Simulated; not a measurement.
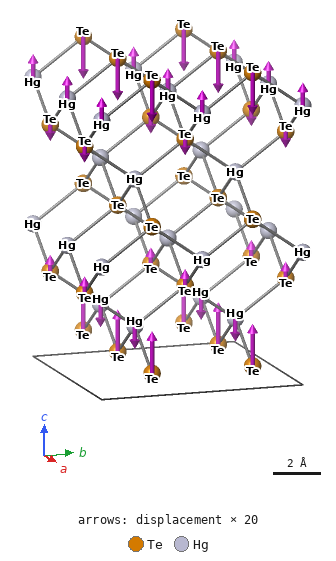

This is a relaxation of a slab of composition Hg$_{4}$Te$_{5}$ (cut from the F-43m phase). The starting structure is drawn; purple arrows show the displacements, 20 times their true length.

Style: ball-and-stick. Shown: the 2 × 2 repeat of the cell, outlined in the plane, without the vacuum, slightly off an axis.

Case: (1 0 0) slab, atoms relaxed. The slab is the (1 0 0) face of HgTe.

Method: DFT PBEsol, scalar-relativistic, plane waves, PAW.

The input:
```yaml
crystal:
  lattice:
    - [4.6045184548, 0.0, 0.0]
    - [0.0, 4.6045184548, 0.0]
    - [0.0, 0.0, 28.0235448941]
  atoms:
    - { symbol: Te, position: [0.0, 0.5, 0.267632094] }
    - { symbol: Hg, position: [0.5, 0.5, 0.3257240705] }
    - { symbol: Te, position: [0.5, 0.0, 0.383816047] }
    - { symbol: Hg, position: [0.0, 0.0, 0.4419080235] }
    - { symbol: Te, position: [0.0, 0.5, 0.5] }
    - { symbol: Hg, position: [0.5, 0.5, 0.5580919765] }
    - { symbol: Te, position: [0.5, 0.0, 0.616183953] }
    - { symbol: Hg, position: [0.0, 0.0, 0.6742759295] }
    - { symbol: Te, position: [0.0, 0.5, 0.732367906] }
basis:
  ecutwfc: 420
kpoints:
  mp_grid: { grid: [8, 8, 1] }
hamiltonian:
  xc: pbesol
scf:
  occupations: { method: gaussian, width: 0.1 }
output:
  forces: true
  eigenvalues: true
  write_density: true
  write_potential: true
  elf: true
  volumetric_format: npy
relax:
  adjacent_minimum: "off"
  f_tol: 0.02
  max_steps: 60
efield:
  axis: 3
  dipole_correction: true
  ramp_width: 0.04
```

Launched with:
```bash
dft run input.yaml --threads 1 --pin off --max-ram 2560MiB --backend cpu --events-out ev --progress --plain --runs-dir out
```

Q: Which element moves most?

A: Tellurium: up to 0.094 Å, against 0.051 Å for mercury.

Q: What did the optimiser do to the structure, and how much energy did it gain?

A: Over 3 geometry steps the energy falls by 72.0 meV per cell of the calculation. Largest force component: 0.51 eV/Å at the start, 0.0014 eV/Å at the end. The largest moves relative to the structure's centre, 0.094 Å, are those of Te1 and Te9. Te1 goes along the normal (+c). By element the largest moves are Te 0.094 Å, Hg 0.051 Å. The lattice vectors keep their values. Among the contacts that change: Hg8–Te9 2.820 → 2.738 Å, Hg2–Te3 2.820 → 2.871 Å, Hg6–Te7 2.820 → 2.793 Å, Hg4–Te5 2.820 → 2.826 Å. Among the angles between lasting bonds that change: Te9–Hg8–Te9 109.5° → 114.4°, Hg8–Te9–Hg8 109.5° → 114.4°, Hg8–Te7–Hg8 109.5° → 106.6°.

Run time: the PBEsol relaxation behind this (9 atoms in its input) needed 12 min on one thread of AMD EPYC 7R43 (Zen 3), with a peak memory of 1.4 GiB. The host was shared, so the time is rough. The program was a development build.
